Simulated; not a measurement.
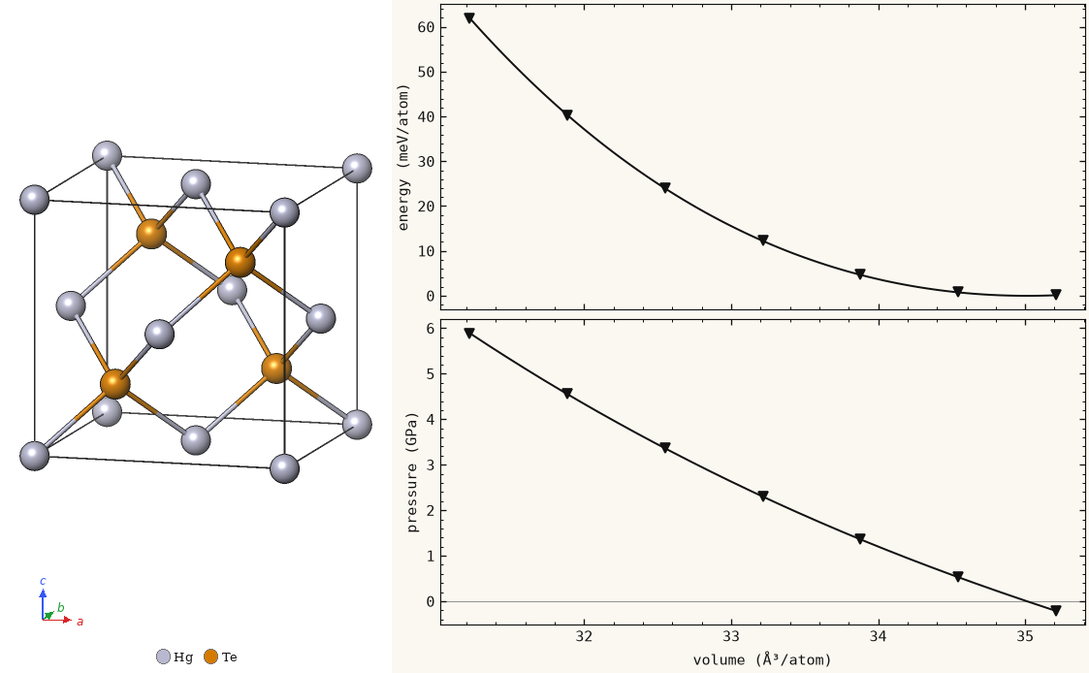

The plot gives the computed energy and pressure against volume for HgTe, space group F-43m (No. 216). The conventional cell is drawn beside the plot.

Structure:
```
CELL_PARAMETERS angstrom
0.00000 3.21450 3.21450
3.21450 0.00000 3.21450
3.21450 3.21450 0.00000
ATOMIC_POSITIONS crystal
Hg 0.00000 0.00000 0.00000
Te 0.75000 0.75000 0.75000
```

Calculation: plane-wave DFT, no spin polarisation; energies at scaled volumes of the given cell, shape and fractions fixed, counted from the fit's minimum, third-order Birch-Murnaghan fit. Level: RPBE with D4.

- k mesh: 7×7×7
- occupations: Fermi–Dirac
- smearing width: 0.05 eV
- potentials: built-in PAW
- wave cutoff: 420 eV
- density cutoff: 1680 eV

Give the fitted equation-of-state parameters.

Answer. A third-order Birch–Murnaghan fit gives V0 = 35.02 Å³/atom, B0 = 38 GPa and B′ = 5.3.

How does the pressure vary with volume?

Answer. It falls from 5.89 GPa at volume 31.22 Å³/atom to −0.21 GPa at 35.21 Å³/atom, and changes sign near 35.02 Å³/atom.

Caveats: the functional was run on potentials made for another functional; spin-orbit coupling left out, heavy elements.

The computed values:

| volume (Å³/atom) | energy (meV/atom) | pressure (GPa) |
| --- | --- | --- |
| 31.22 | 61.88 | 5.89 |
| 31.89 | 40.28 | 4.55 |
| 32.55 | 23.93 | 3.36 |
| 33.22 | 12.24 | 2.30 |
| 33.88 | 4.67 | 1.36 |
| 34.54 | 0.77 | 0.53 |
| 35.21 | 0.13 | −0.21 |

The RPBE+D4 equation of state behind this (2 atoms in its input) took 25 s of wall time on 2 threads of Intel Xeon at 2.5 GHz (Skylake/Cascade Lake). The host was shared, and the program was a development build.
